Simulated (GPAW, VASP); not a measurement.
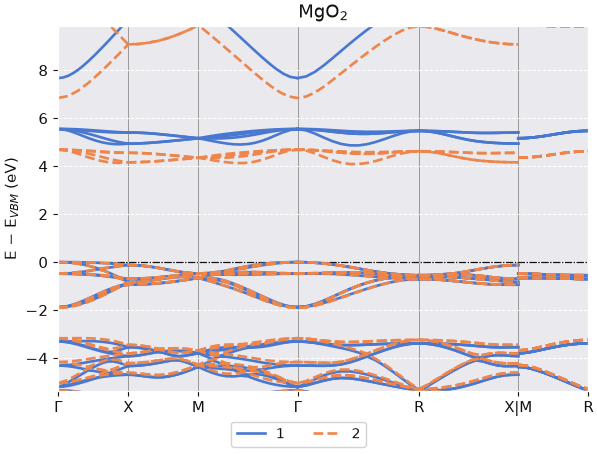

Band structures of MgO$_{2}$, space group Pa-3 (No. 205), 12 atoms in the cell (cubic a = 4.829 Å), by two methods on the same cell. Each is counted from its own valence-band top.

Which curve is which? The methods: LAK (VASP), BLYP (GPAW).

1 is LAK (VASP); 2 is BLYP (GPAW). LAK (VASP) gives a gap of 4.87 eV along the path and BLYP (GPAW) gives a gap of 4.09 eV along the path.

Settings. LAK (VASP): VASP PAW PBE potentials, release 64 (Mg, O), no spin polarisation, no spin-orbit coupling, 6×6×6 k mesh, 520 eV cutoff, Fermi-Dirac smearing of 0.05 eV (VASP 6.6.1). BLYP (GPAW): PAW data sets generated in the run's folder for this functional, no spin polarisation, no spin-orbit coupling, 6×6×6 k mesh, 800 eV cutoff, Fermi-Dirac smearing of 0.05 eV (GPAW).

Bands are joined in order of energy. The two runs differ in program as well. The cell is at 9 GPa in BLYP (GPAW) and 1 GPa in LAK (VASP). The cell is a database's computed one. LDA, GGA and most meta-GGA functionals understate gaps. LAK (VASP): the PAW data sets were made with another functional.

Wall times: BLYP band structure in GPAW, 10 min on one thread of Arm Neoverse V1. The hosts were shared with other jobs, which can slow a run.
